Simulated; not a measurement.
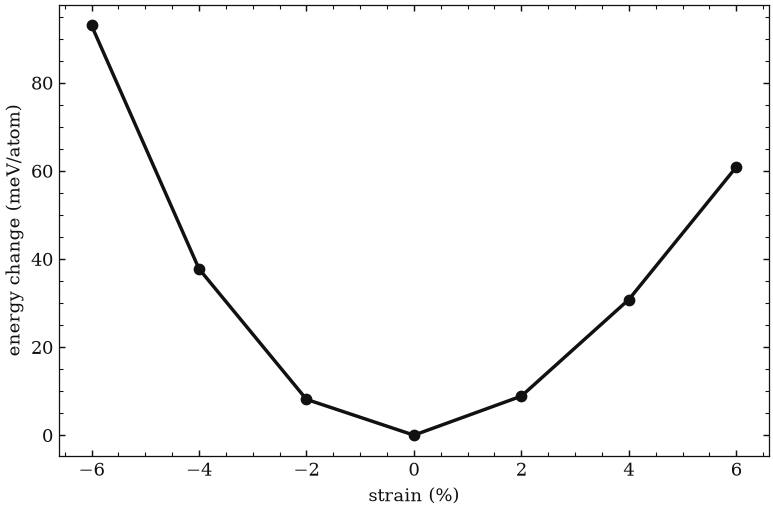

Plotted: energy change against strain.

Computed with an electronic-structure code: energy, stress and cell of a relaxed crystal along a series of strains, atoms and what the cell freedom names relaxed within the symmetry; stress is positive in compression; plane waves with PAW datasets, Γ-centred k mesh; energies extrapolated to zero smearing. Level: PBE, no spin polarisation.

For which of these solids was it computed?
A. ZnS, F-43m (No. 216), 20.1 Å³/atom, strain kind uniaxial c
B. Cu₂O, Pn-3m (No. 224), 13.2 Å³/atom, strain kind uniaxial a
C. Cu, P6_3/mmc (No. 194), 12.0 Å³/atom, strain kind biaxial ab

C, Cu: energy change from 0.00 meV/atom to 93.01 meV/atom. The others give: Cu₂O, energy change from 0.00 meV/atom to 1.06 meV/atom; ZnS, energy change from 0.00 meV/atom to 3.22 meV/atom.

For Cu, limits of the calculation: given cell holds a small stress on this mesh.

For Cu₂O, limits of the calculation: a crossing between the sampled k points may be missed.

Time and hardware: 21 timed runs behind this (inputs of 2 to 6 atoms) needed 3.7 to 89 s of wall time each (median 45 s), on one thread of various AMD EPYC, Arm Neoverse and Intel Xeon processors. The hosts were shared, and the program was a development build.
